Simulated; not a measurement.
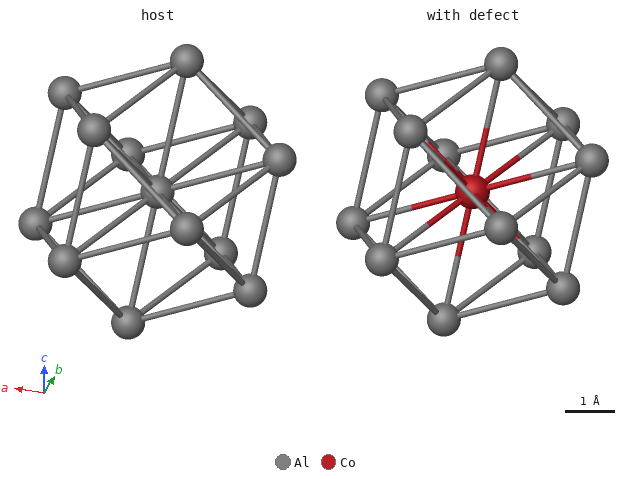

Left: perfect Al. Right: the same region with one point defect, after relaxing the atoms in a supercell of 16 sites. Style: ball-and-stick. Shown: the atoms within 3.3 Å of one point, from a free direction.

Method: DFT PBE, scalar-relativistic, plane waves, PAW. (plane-wave cutoff 420 eV; k-point mesh 7 × 7 × 7; occupations gaussian; smearing width 0.1 eV; collinear spin) The cell is small and the k-mesh coarse, so the numbers are rough. The axes drawn are those of the host's conventional cell.

### What kind of defect was made?

An aluminium atom is replaced by cobalt.

The charge state of the cell is 0.

### What does the relaxation do around it?

In the host the Al atom has 12 Al at 2.86 Å; the Co atom ends with 12 Al at 2.79 Å. Of the host's atoms, an aluminium atom moves furthest from its site, by 0.07 Å. Relaxing the atoms from the host's sites lowers the energy by 0.18 eV. At a tolerance of 0.02 Å the relaxed supercell has space group Im-3m.

Wall-clock times with 16 atoms in the input, where recorded: PBE single point, 1.9 s; PBE relaxation, 25 s. They ran on 4 threads of Intel Xeon 6975P-C (Granite Rapids). The times give a sense of scale, and aren't a controlled comparison. The machines were shared with other jobs. The program was a development build.
